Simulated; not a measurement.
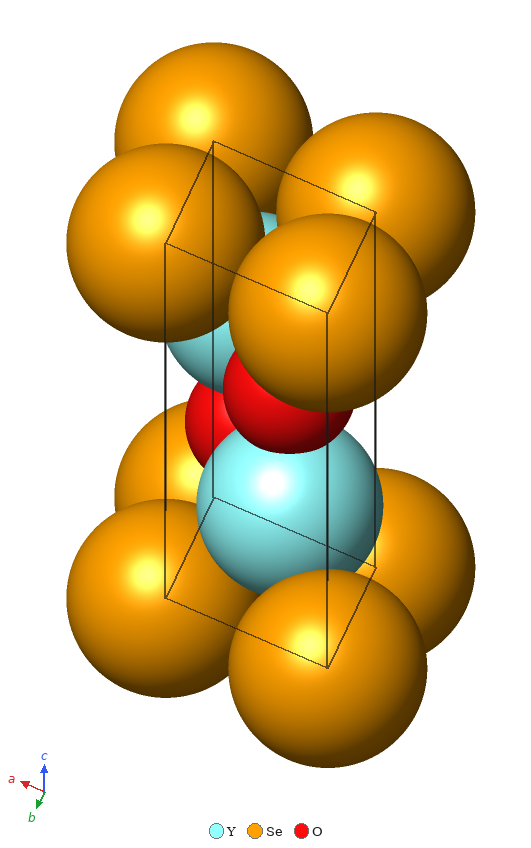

Crystal structure, space-filling style, seen from a general direction. Thin lines show the conventional unit cell, with boundary atoms drawn in all their periodic places.

Y2SeO2, space group P-3m1 (No. 164), a = 3.65 Å, b = 3.65 Å, c = 6.68 Å, α = 90.00°, β = 90.00°, γ = 120.00°.

Level of theory and settings: DFT LDA, scalar-relativistic, plane waves, PAW, a cutoff energy of 420 eV, a 9×9×4 mesh of k-points, Gaussian smearing of 0.02 eV, no spin polarisation.

**Does it come out as a metal, or with a gap?**

A semiconductor at this level, with a gap of 1.15 eV on the k-mesh (the true edges may lie between mesh points, so the gap can be somewhat smaller).

**What pressure does the calculation give for this cell?**

The computed pressure is 12.0 GPa (compressed: it would expand). The stress isn't hydrostatic: its largest component is 13.8 GPa in size.

Starting structure: a structure listed in the Materials Project. The cell was then strained or its atoms displaced on purpose. It was run through an electronic-structure code as a DFT input.

At this level of theory the cell isn't at rest (compressed, at 12 GPa and forces up to 1.7 eV/Å), so its distances can differ from those at equilibrium, the more so the softer the solid.

Cost: the LDA single point behind this (5 atoms in its input) took 5.3 s (wall time) on one thread (processor not recorded). The program was a development build.
